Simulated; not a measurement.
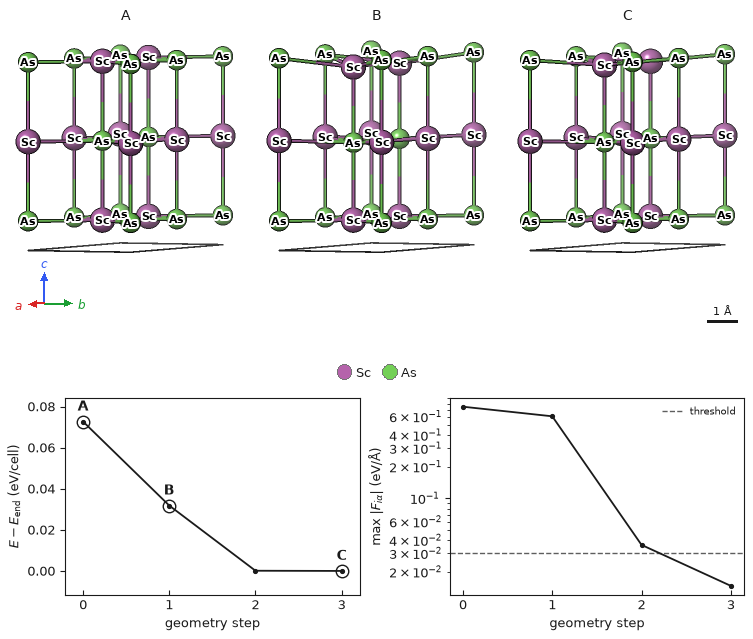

Frames of a constrained relaxation of a slab of composition ScAs (cut from the Fm-3m phase), marked on the history of the run. A ball-and-stick model of the 2 × 1 repeat of the cell, outlined in the plane, without the vacuum, seen from a free direction.

Case: clean slab, lower half held. The slab is the (1 0 0) face of ScAs. 2 atoms are held fixed.

Computed with DFT PBEsol, scalar-relativistic, plane waves, PAW.

Input file:
```yaml
crystal:
  lattice:
    - [3.8258983673, 0.0, 0.0]
    - [0.0, 3.8258983673, 0.0]
    - [0.0, 0.0, 22.4106373593]
  atoms:
    - { symbol: Sc, position: [0.5, 0.5, 0.3792841704] }
    - { symbol: As, position: [0.0, 0.0, 0.3792841704] }
    - { symbol: Sc, position: [0.0, 0.0, 0.5] }
    - { symbol: As, position: [0.5, 0.5, 0.5] }
    - { symbol: Sc, position: [0.5, 0.5, 0.6207158296] }
    - { symbol: As, position: [0.0, 0.0, 0.6207158296] }
basis:
  ecutwfc: 420
kpoints:
  mp_grid: { grid: [8, 8, 1] }
hamiltonian:
  xc: pbesol
scf:
  occupations: { method: gaussian, width: 0.1 }
output:
  forces: true
  eigenvalues: true
  write_density: true
  write_potential: true
  elf: true
  volumetric_format: npy
relax:
  adjacent_minimum: "off"
  f_tol: 0.03
  max_steps: 70
  constraints: [{ sites: [0, 1] }]
efield:
  axis: 3
  dipole_correction: true
  ramp_width: 0.04
```

Run as
```bash
dft run input.yaml --threads 2 --pin off --max-ram 6144MiB --backend cpu --events-out ev --progress --plain --runs-dir out
```

> Describe the path.

Sc5 moves most: 0.13 Å along the normal (−c). By element the largest moves are Sc 0.13 Å, As 0.07 Å. The lattice vectors keep their values. Among the contacts that change: As4–Sc5 2.705 → 2.626 Å, Sc3–As6 2.705 → 2.762 Å, Sc1–As4 2.705 → 2.653 Å, As2–Sc3 2.705 → 2.721 Å. Bond angles that change, for instance: As6–Sc5–As6 180.0° → 171.4°, Sc5–As6–Sc5 180.0° → 171.4°, As4–Sc5–As6 90.0° → 94.3°. Over 3 geometry steps the energy falls by 72.6 meV per cell of the calculation. Largest force component left free by the constraints: 0.75 eV/Å at the start, 0.015 eV/Å at the end. From step 0 to 1: Sc5 moves most (0.20 Å), energy −40.8 meV per cell of the calculation. From step 1 to 3: Sc and As atoms move most (0.07 Å), energy −31.8 meV per cell of the calculation.

```json
{"step": "0", "E − E(0), meV/atom": "0.00", "largest force component, eV/Å": "0.7460"}
{"step": "1", "E − E(0), meV/atom": "-6.81", "largest force component, eV/Å": "0.6045"}
{"step": "2", "E − E(0), meV/atom": "-12.09", "largest force component, eV/Å": "0.0360"}
{"step": "3", "E − E(0), meV/atom": "-12.11", "largest force component, eV/Å": "0.0147"}
```

A run of the PBEsol relaxation behind this (6 atoms in its input) took 42 s of wall time on 2 threads (processor not recorded). The program was a development build.
